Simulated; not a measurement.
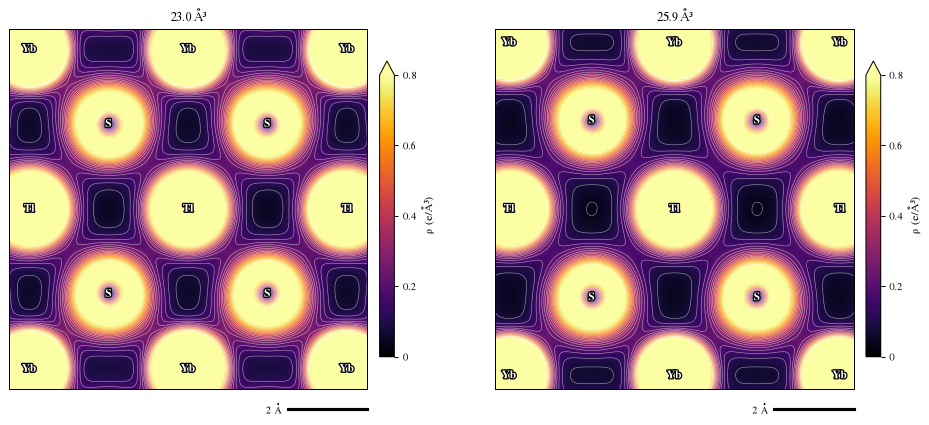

YbTlS2. The valence electron density of cells scaled evenly to different volumes (given per atom above each panel), on the (110) plane of each (indices in the axes of the cell below), at one length scale and on one colour scale.

A structure from a database of computed crystals, not necessarily the ambient phase; no Hubbard U on the f states and no spin–orbit coupling; spin-polarised.

Method: Kohn-Sham DFT of a periodic cell, PBE, built-in PAW.

The density is the valence pseudo-density of a PAW calculation; it isn't the true density close to the nuclei.

The largest cell:

```cif
data_structure
_symmetry_space_group_name_H-M 'P 1'
_symmetry_Int_Tables_number 1
_cell_length_a 4.1719
_cell_length_b 7.2942
_cell_length_c 4.1719
_cell_angle_alpha 106.617
_cell_angle_beta 60.000
_cell_angle_gamma 106.617
_cell_volume 103.78
loop_
_atom_site_label
_atom_site_type_symbol
_atom_site_fract_x
_atom_site_fract_y
_atom_site_fract_z
_atom_site_occupancy
Tl1 Tl 0.50000 0.50000 0.50000 1
Yb1 Yb 0.00000 0.00000 0.00000 1
S1 S 0.74229 0.22686 0.74229 1
S2 S 0.25771 0.77314 0.25771 1
```

| volume (Å³/atom) | Yb–S contact in the plane (Å) | ρ at its midpoint (e/Å³) | pressure (GPa) | largest moment (μB) | 
| --- | --- | --- | --- | --- |
| 23.01 | 2.758 | 0.281 | 5.0 | 0.34 | 
| 24.48 | 2.816 | ? | ? | ? | 
| 25.95 | 2.871 | 0.232 | −1.8 | 0.37 | 

### What values belong in the row with question marks?

Over the known rows ln ρ falls by 1.70 per Å of Yb–S distance (the line through the two), which gives 0.255 e/Å³ at 2.816 Å; the calculation gives 0.255 e/Å³. For the pressure, a straight line in volume between the neighbouring rows gives 1.6 GPa; the calculation gives 1.1, lower because pressure rises ever faster on compression. For the largest moment, a straight line in volume between the neighbouring rows gives 0.35 μB; the calculation gives 0.36.

Time and hardware: 3 timed runs behind this (PBE single point; inputs of 4 atoms) needed 44 to 61 s of wall time each, on one thread of Intel Xeon at 2.3 GHz. Launch command: `dft run input.yaml --threads 1 --pin off --max-ram 3584MiB --backend cpu --events-out ev --progress --plain --runs-dir out`. The hosts were shared, so the times are rough. The program was a development build.
